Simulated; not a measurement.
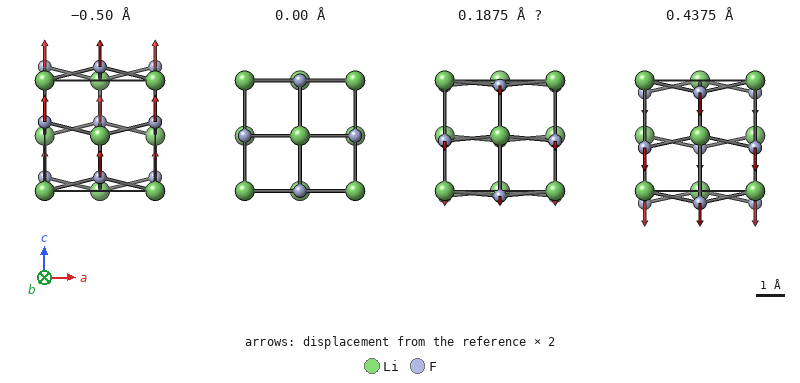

A scan of solid LiF (Fm-3m): the whole F sublattice is shifted rigidly, towards the nearest copy of atom 1 (Li) at 2.014 Å, all else fixed. Style: ball-and-stick. Shown: the conventional cell (4 times the calculation's cell), along the b axis. Red arrows: displacements from the reference. Lengths and directions refer to the drawn axes.

Level of theory: DFT PBE, scalar-relativistic, plane waves, PAW. Settings: plane-wave cutoff 420 eV; k-point mesh 10 × 10 × 10; occupations gaussian; smearing width 0.05 eV; no spin polarisation. Energies (free energies at the smearing named) are counted from the cell as listed in its source, which wasn't relaxed.

```tsv
displacement (Å)	ΔE (meV/cell)
−0.5000	499
−0.2500	66
0.0000	0
0.0625	3
0.1250	13
0.1875	?
0.3125	119
0.3750	200
0.4375	322
```

> Estimate the missing energy from the other rows, and compare with the calculation.

A straight line between the two neighbours gives 48 meV/cell. A cubic through the four nearest rows (0.0625, 0.1250, 0.3125, 0.3750) gives, with Lagrange weights, (−0.3000)(3) + (1.0000)(13) + (0.5000)(119) + (−0.2000)(200) = 32 meV/cell. The calculation gives 33 meV/cell, so the cubic is 1 meV/cell too low and the straight line 15 meV/cell too high, as the curve bends upwards here.

The whole profile:

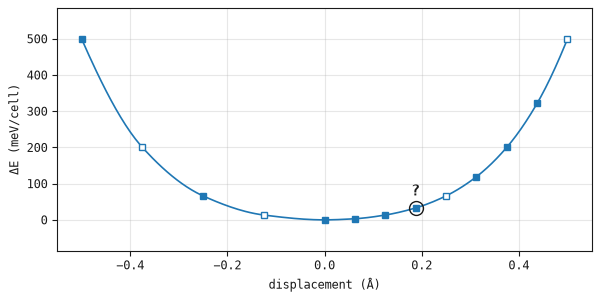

Run times: 9 of the runs behind this (PBE single point; inputs of 2 atoms) took 0.7 to 2.4 s of wall time each (median 1.7 s), on one thread of Arm Neoverse V1 (where recorded). Launch command of the longest: `dft run input.yaml --threads 1 --pin off --max-ram 1228MiB --backend cpu --events-out ev --progress --plain --runs-dir out`. Some hosts were shared with other jobs. The program was a development build.
